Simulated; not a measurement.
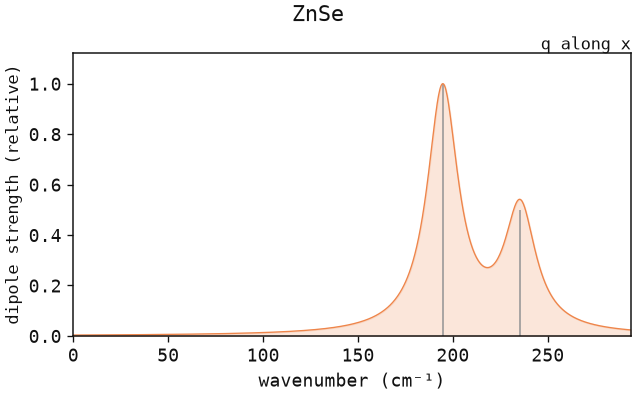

Figure. Polar optical modes, transverse and longitudinal, approaching the zone centre along x for ZnSe, space group F-43m (No. 216). Lines are broadened by Lorentzians of 20 cm⁻¹ full width; the spectrum is scaled to its strongest line.

The transverse (TO, twofold) lines lie at 194.6 and the longitudinal (LO) ones at 235.4 cm⁻¹, the same along x, y and z by the cubic symmetry.

Calculation: optical phonons of an insulator on the approach to the zone centre along x, y and z with the field of polar modes, imaginary frequencies are negative; plane waves with PAW datasets. Level: PBE, no spin polarisation.

- wave cutoff: 420 eV
- k mesh: 8×8×8
- occupations: fixed
- pressure: 0 GPa

Structure:
```cif
data_structure
_symmetry_space_group_name_H-M 'P 1'
_symmetry_Int_Tables_number 1
_cell_length_a 4.0536
_cell_length_b 4.0536
_cell_length_c 4.0536
_cell_angle_alpha 60.000
_cell_angle_beta 60.000
_cell_angle_gamma 60.000
_cell_volume 47.10
loop_
_atom_site_label
_atom_site_type_symbol
_atom_site_fract_x
_atom_site_fract_y
_atom_site_fract_z
_atom_site_occupancy
Zn1 Zn 0.00000 0.00000 0.00000 1
Se1 Se 0.75000 0.75000 0.75000 1
```

Limits of the calculation: response not fully shown to be converged on the k mesh.

Input of the run:
```
crystal:
  lattice:
    - [0.0, 2.8663043628, 2.8663043628]
    - [2.8663043628, 0.0, 2.8663043628]
    - [2.8663043628, 2.8663043628, 0.0]
  atoms:
    - { symbol: Zn, position: [0.0, 0.0, 0.0] }
    - { symbol: Se, position: [0.75, 0.75, 0.75] }
basis:
  ecutwfc: 420
kpoints:
  mp_grid: { grid: [8, 8, 8] }
hamiltonian:
  xc: pbe
scf:
  occupations: { method: fixed }
output:
  eigenvalues: true
phonons:
  method: dfpt
  dielectric: true
  rigid_motions: translations
  eigenvectors: true
```

Run as:
```bash
dft run input.yaml --threads 1 --pin off --max-ram 3072MiB --backend cpu --events-out ev --progress --plain --runs-dir out
```

A run of the PBE phonon calculation behind this took 37 s (wall time) on one thread of Intel Xeon 6975P-C (Granite Rapids), with a peak memory of 0.82 GiB. The host was shared, and the program was a development build.
